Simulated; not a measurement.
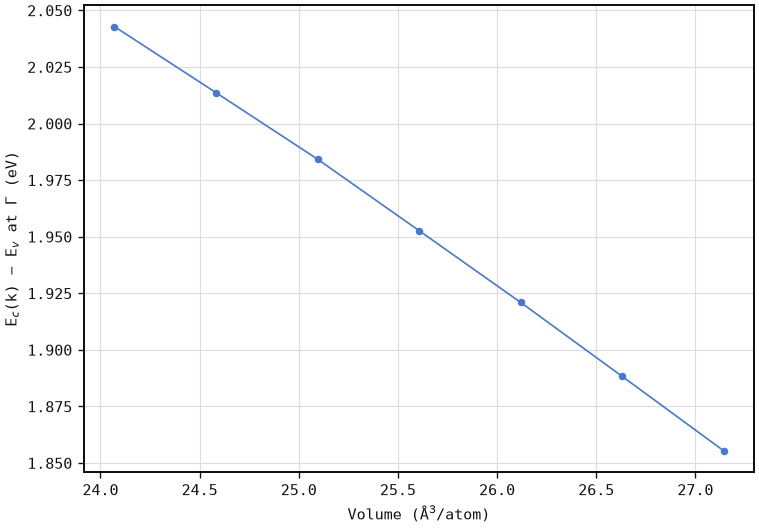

Lowest conduction level at Γ, counted from the valence-band top at Γ.

System: ZnSe, space group P4/nmm (No. 129), 4 atoms in the cell. The cell is scaled at fixed shape and fractional positions. At 25.61 Å³/atom, a = 4.108 Å, c = 6.070 Å (tetragonal axes). PBE, built-in PAW, no spin polarisation, no spin-orbit coupling, 7×7×5 k mesh, 420 eV cutoff, Fermi-Dirac smearing of 0.05 eV.

Question: How does this level move from 24.07 Å³/atom to 27.14 Å³/atom?

Answer: Γ falls by 0.18 eV.

Question: What is the deformation potential dE/d ln V?

Answer: A straight line against ln V has a slope of −1.6 eV at Γ.

The values:
| volume | Γ (eV) | pressure (GPa) |
| --- | --- | --- |
| 24.07 Å³/atom | 2.04 | 3.4 |
| 24.58 Å³/atom | 2.01 | 2.1 |
| 25.09 Å³/atom | 1.98 | 0.9 |
| 25.61 Å³/atom | 1.95 | −0.2 |
| 26.12 Å³/atom | 1.92 | −1.1 |
| 26.63 Å³/atom | 1.89 | −2.0 |
| 27.14 Å³/atom | 1.86 | −2.7 |

Spin-orbit coupling is left out, which matters for Se. LDA, GGA and most meta-GGA functionals understate gaps. The usual form of ZnSe is zincblende. A mesh with an odd division misses points of the zone boundary, where a smaller gap can lie.

Run times: 7 timed runs behind this (PBE single point; inputs of 4 atoms) needed 6.2 to 8.2 s of wall time each (median 6.7 s), on 2 threads of Intel Xeon at 2.5 GHz (Skylake/Cascade Lake). Launch command: `dft run input.yaml --threads 2 --pin off --max-ram 5120MiB --backend cpu --events-out ev --progress --plain --runs-dir out`. The hosts were shared with other jobs. The program was a development build.
